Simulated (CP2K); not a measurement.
## Run report: WN2, single-point calculation

WN2 (P-6m2, 3 atoms in the cell), computed with with the settings of its input (CP2K 2026.2).

The structure derives from a Materials Project entry. The run did not end well. The geometry comes from this level: r2SCAN.

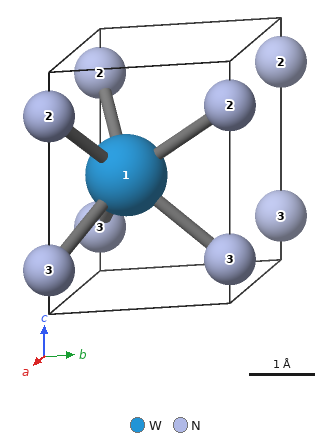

The structure as given in the input (ball-and-stick view of the cell of the calculation, seen slightly off an axis; atoms are numbered from 1 in the order of the input).

**Input**
```
&GLOBAL
 PROJECT run
 RUN_TYPE ENERGY_FORCE
 PRINT_LEVEL LOW
&END GLOBAL
&FORCE_EVAL
 METHOD QS
 STRESS_TENSOR ANALYTICAL
 &DFT
  BASIS_SET_FILE_NAME BASIS_MOLOPT
  POTENTIAL_FILE_NAME GTH_POTENTIALS
  &QS
   EXTRAPOLATION USE_GUESS
  &END QS
  &MGRID
   CUTOFF 500
   REL_CUTOFF 50
  &END MGRID
  &XC
   &XC_FUNCTIONAL PBE
   &END XC_FUNCTIONAL
  &END XC
  &KPOINTS
   SCHEME MONKHORST-PACK 5 5 5
   SYMMETRY F
   FULL_GRID F
  &END KPOINTS
  &SCF
   ADDED_MOS 9
   EPS_SCF 1e-6
   MAX_SCF 4
   &DIAGONALIZATION
   &END DIAGONALIZATION
   &MIXING
    METHOD BROYDEN_MIXING
    ALPHA 0.3
   &END MIXING
   &SMEAR
    METHOD FERMI_DIRAC
    ELECTRONIC_TEMPERATURE [K] 232
   &END SMEAR
   &PRINT
    &ITERATION_INFO
    &END ITERATION_INFO
   &END PRINT
  &END SCF
  &PRINT
   &BAND_STRUCTURE
    FILE_NAME bands.bs
    ADDED_MOS 6
    &KPOINT_SET
     UNITS B_VECTOR
     SPECIAL_POINT 0.00000000 0.00000000 0.00000000
     NPOINTS 0
    &END KPOINT_SET
    &KPOINT_SET
     UNITS B_VECTOR
     SPECIAL_POINT 0.50000000 0.00000000 0.00000000
     NPOINTS 0
    &END KPOINT_SET
    &KPOINT_SET
     UNITS B_VECTOR
     SPECIAL_POINT 0.33333333 0.33333333 0.00000000
     NPOINTS 0
    &END KPOINT_SET
    &KPOINT_SET
     UNITS B_VECTOR
     SPECIAL_POINT 0.00000000 0.00000000 0.50000000
     NPOINTS 0
    &END KPOINT_SET
    &KPOINT_SET
     UNITS B_VECTOR
     SPECIAL_POINT 0.50000000 0.00000000 0.50000000
     NPOINTS 0
    &END KPOINT_SET
    &KPOINT_SET
     UNITS B_VECTOR
     SPECIAL_POINT 0.33333333 0.33333333 0.50000000
     NPOINTS 0
    &END KPOINT_SET
    &KPOINT_SET
     UNITS B_VECTOR
     SPECIAL_POINT 0.26822900 0.26822900 -0.50000000
     NPOINTS 0
    &END KPOINT_SET
    &KPOINT_SET
     UNITS B_VECTOR
     SPECIAL_POINT 0.30000000 0.30000000 0.50000000
     NPOINTS 0
    &END KPOINT_SET
   &END BAND_STRUCTURE
  &END PRINT
 &END DFT
 &SUBSYS
  &CELL
   A 2.91002068 0.00000000 0.00000000
   B -1.45501034 2.52015183 0.00000000
   C 0.00000000 0.00000000 3.89281887
  &END CELL
  &COORD
   SCALED
   W 0.66666667 0.33333333 0.50000000
   N -0.00000000 -0.00000000 0.81805452
   N -0.00000000 -0.00000000 0.18194548
  &END COORD
  &KIND W
   BASIS_SET SZV-MOLOPT-SR-GTH
   POTENTIAL GTH-PBE
  &END KIND
  &KIND N
   BASIS_SET SZV-MOLOPT-SR-GTH
   POTENTIAL GTH-PBE
  &END KIND
 &END SUBSYS
 &PRINT
  &STRESS_TENSOR
  &END STRESS_TENSOR
  &FORCES
  &END FORCES
 &END PRINT
&END FORCE_EVAL
```

Run on 2 threads of Arm Neoverse N1, 16 GiB of memory available, shared host.

Run as:
```bash
cp2k.psmp -i run.inp
```

**What the program printed**
```
vco_hl

 CP2K| version string:                                       CP2K version 2026.2
 CP2K|            -lib tblite libvori libbqb
 CP2K| Input file name                                                   run.inp

 GLOBAL| Force Environment number                                              1
 GLOBAL| Cholesky decomposition library                                ScaLAPACK
 GLOBAL| Direct generalized diagonalization requested                          F
 GLOBAL| Matrix multiplication library                                 ScaLAPACK

 GENERATE|  Preliminary Number of Bonds generated:                             0
 GENERATE|  Achieved consistency in connectivity generation.

 *******************************************************************************
 *******************************************************************************
 **                                                                           **
 **     #####                         ##              ##                      **
 **    ##   ##            ##          ##              ##                      **
 **   ##     ##                       ##            ######                    **
 **   ##     ##  ##   ##  ##   #####  ##  ##   ####   ##    #####    #####    **
 **   ##     ##  ##   ##  ##  ##      ## ##   ##      ##   ##   ##  ##   ##   **
 **   ##  ## ##  ##   ##  ##  ##      ####     ###    ##   ######   ######    **
 **    ##  ###   ##   ##  ##  ##      ## ##      ##   ##   ##       ##        **
 **     #######   #####   ##   #####  ##  ##  ####    ##    #####   ##        **
 **           ##                                                    ##        **
 **                                                                           **
 **                                                ... make the atoms dance   **
 **                                                                           **
 **                      J. Chem. Phys. 152, 194103 (2020)                    **
 **                                                                           **
 *******************************************************************************

 *** available. The full set of unoccupied MOs will be used. Use           ***
 *** 'ADDED_MOS -1' to always use all available MOs and to get rid of this ***
 *** warning.                                                              ***

 TOTAL NUMBERS AND MAXIMUM NUMBERS

  Total number of            - Atomic kinds:                                   2
                             - Atoms:                                          3
                             - Shell sets:                                     3
                             - Shells:                                         8
                             - Primitive Cartesian functions:                 16
                             - Cartesian basis functions:                     19
                             - Spherical basis functions:                     18

  Maximum angular momentum of- Orbital basis functions:                        2
                             - Local part of the GTH pseudopotential:          2
                             - Non-local part of the GTH pseudopotential:      4

 SCF PARAMETERS         Density guess:                                    ATOMIC
                        --------------------------------------------------------
                        max_scf:                                               4
                        max_scf_history:                                       0
                        max_diis:                                              4
                        --------------------------------------------------------
                        eps_scf:                                        1.00E-06
                        eps_scf_history:                                0.00E+00
                        eps_diis:                                       1.00E-01
                        eps_eigval:                                     1.00E-05
                        --------------------------------------------------------
                        level_shift [a.u.]:                             0.000000
                        added MOs                                         6    0
                        --------------------------------------------------------
                        Mixing method:                            BROYDEN_MIXING
                                                charge density mixing in g-space
                        --------------------------------------------------------
                        Smear method:                                FERMI_DIRAC
                        Electronic temperature [K]:                        232.0
                        Electronic temperature [a.u.]:                  7.35E-04
                        Accuracy threshold:                             1.00E-10
                        --------------------------------------------------------
                        No outer SCF

 Extrapolation method: initial_guess

 Number of electrons:                                                         24
 Number of occupied orbitals:                                                 12
 Number of molecular orbitals:                                                18

 Number of orbital functions:                                                 18
 Number of independent orbital functions:                                     18

 SCF WAVEFUNCTION OPTIMIZATION

  ------------------------------------------------------------------------------
     1 NoMix/Diag. 0.30E+00    0.5     1.53253658       -88.5962395802 -8.86E+01
     2 Broy./Diag. 0.30E+00    0.8     0.09356307       -87.6361359586  9.60E-01
     3 Broy./Diag. 0.30E+00    0.8     0.01359440       -87.8631437785 -2.27E-01
     4 Broy./Diag. 0.30E+00    0.8     0.01901867       -87.9914443265 -1.28E-01

  Leaving inner SCF loop after reaching     4 steps.

  Electronic density on regular grids:        -23.9999999949        0.0000000051
  Core density on regular grids:               23.9999999983       -0.0000000017
  Total charge density on r-space grids:        0.0000000033
  Total charge density g-space grids:           0.0000000033

  Overlap energy of the core charge distribution:               0.00000001108211
  Self energy of the core charge distribution:               -152.09119913815769
  Core Hamiltonian energy:                                     38.22516385892221
  Hartree energy:                                              38.89799793301780
  Exchange-correlation energy:                                -13.02340699134040
  Electronic entropic energy:                                  -0.00000000000000
  Fermi energy:                                                 0.55560097767001

  Total energy:                                               -87.99144432647599
  Total energy (extrapolated to T->0):                        -87.99144432647599

 *******************************************************************************
 *   ___                                                                       *
 *  /   \                                                                      *
 * [ABORT]                                                                     *
 *  \___/     SCF run NOT converged. To continue the calculation regardless,   *
 *    |             please set the keyword IGNORE_CONVERGENCE_FAILURE.         *
 *  O/|                                                                        *
 * /| |                                                                        *
 *******************************************************************************

 ===== Routine Calling Stack =====

            4 scf_env_do_scf
            3 qs_energies
            2 qs_forces
            1 CP2K

Program received signal SIGABRT: Process abort signal.

Backtrace for this error:
#0  0x46c7287bf957 in ???
#1  0x46c749074cac in __pthread_kill_implementation
#2  0x46c74901bfb7 in raise
#3  0x46c749005d37 in abort
#4  0x46c728e92d83 in ???
#5  0x46c728e94297 in ???
#6  0x46c729d699ab in ???
#7  0x46c729d73c7b in ???
#8  0x46c729be555b in ???
#9  0x46c728a74d13 in ???
#10  0x46c72886a0cf in ???
#11  0x46c72914745f in ???
#12  0x46c729149d0b in ???
#13  0x46c728860db3 in ???
#14  0x46c72885ef13 in ???
#15  0x46c749006573 in __libc_start_call_main
#16  0x46c749006657 in __libc_start_main_impl
#17  0x46c72885f06f in ???
#18  0xffffffffffffffff in ???
```

**What the run reported**

| quantity | value |
| --- | --- |
| outcome | not converged |
| space group (tolerance 0.01 Å) | P-6m2 (187) |
| wall time | 4.3 s (CPU time 7.5 s) |
| peak memory | 0.2 GiB |

**Diagnosis**

Some settings of this run were drawn to be unusual or wrong. The run did not converge. Its last values aren't those of a finished run.
